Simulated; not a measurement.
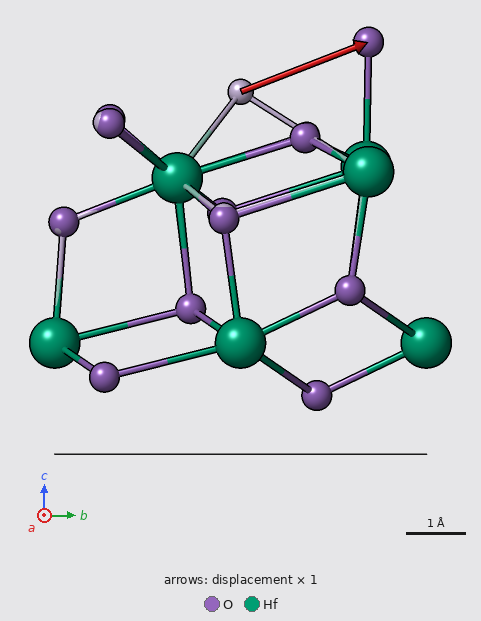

A constrained relaxation of a slab of composition Hf₈O₁₇ (cut from the P4_2/nmc phase). The starting structure is drawn faded, the final one solid; red arrows show the displacements, at their true length.

The picture is a ball-and-stick view of the cell of the calculation, outlined in the plane, without the vacuum (origin shifted), seen along the a axis.

Case: 1 O a cell, anchor, over a hollow O-Hf site. The slab is the (1 0 1) face of HfO2 with O on it. 12 atoms are held fixed.

Level of theory: DFT PBE+D3(BJ), scalar-relativistic, plane waves, PAW. Set-up: plane-wave cutoff 420 eV; k-point mesh 2 × 3 × 1; occupations gaussian; smearing width 0.05 eV; collinear spin; dipole correction; atoms relaxed in a fixed cell; force threshold 0.04 eV/Å; at most 100 steps.

> Which element moves most?

Oxygen: up to 2.34 Å, against 0.08 Å for hafnium.

> Describe the change and its energy.

The energy falls by 1.186 eV per cell of the calculation in 20 accepted moves (21 points after the start). Largest force component left free by the constraints: 1.9 eV/Å at the start, 0.015 eV/Å at the end. The line search rejected the trial step at point 20 of the run, counted from 0. The atom that moves furthest is an O atom (2.34 Å at 69° to the normal (+c side)). Largest moves by element: O 2.34 Å, Hf 0.08 Å. The lattice vectors keep their values. Among the contacts that change: Hf–O 2.573 → 4.395 Å, Hf–O 2.515 → 2.118 Å, Hf–O 2.364 → 2.280 Å, Hf–O 2.053 → 2.130 Å. Near contacts open: Hf–O (2.57 → 4.40 Å). Among the angles between lasting bonds that change: Hf–O–Hf 119.1° → 123.9°, Hf–O–Hf 110.8° → 114.7°.

Limits of the set-up: the periodic images lie only 6.3 Å apart, so the values are limited by the cell's size.

Cost: the PBE+D3(BJ) relaxation behind this (25 atoms in its input) took 6.1 min (wall time) on 8 threads of Intel Xeon 6975P-C (Granite Rapids), with a peak memory of 5.3 GiB. Command: `dft run input.yaml --threads 8 --pin off --max-ram 20480MiB --backend cpu --events-out ev --progress --plain --runs-dir out`. The host was shared, so the time is rough. The program was a development build.
